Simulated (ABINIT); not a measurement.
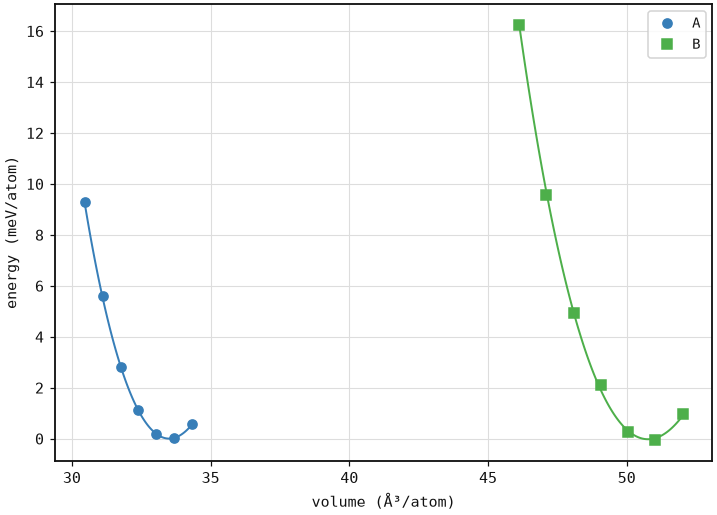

The figure compares two calculations of the energy against volume, each curve from its own zero. The first is for CsBr, space group Fm-3m (No. 225).

The cell holds 2 atoms.

Calculation (ABINIT 10.8.3): plane-wave DFT, no spin polarisation; energies at scaled volumes of the given cell, shape and fractions fixed, counted from the fit's minimum, third-order Birch-Murnaghan fit. Level: PBE.

- k mesh: 6×6×6
- occupations: Fermi–Dirac
- smearing width: 0.05 eV
- potentials: JTH PAW PBE v2.0
- wave cutoff: 544.2 eV
- program settings: ecut fine grid 1088.46 eV

In the second, Br is replaced by H on all its sites, which gives CsH in the same structure. The second calculation uses wave cutoff 680.2847 eV and k mesh 7×7×7.

Question: Which of A and B is the second calculation, and what did the change do?

Answer: A. The equilibrium volume falls from 50.77 to 33.51 Å³/atom (−34 %) and the bulk modulus falls from 10.1 to 9.1 GPa (−10 %).

For both, limits of the calculation: pressures at fixed basis lie under the slope of the energies.

V0 and the bulk modulus come from third-order Birch–Murnaghan fits.

Time and hardware: of two timed runs behind this (PBE equation of state; inputs of 2 atoms), the shorter needed 66 s of wall time and the longer 2.3 min, on one thread of Intel Xeon 6975P-C (Granite Rapids) or Intel Xeon Platinum 8259CL (Skylake/Cascade Lake). Launch command: `abinit run.abi > log 2>&1`. The hosts were shared with other jobs, which can slow a run.
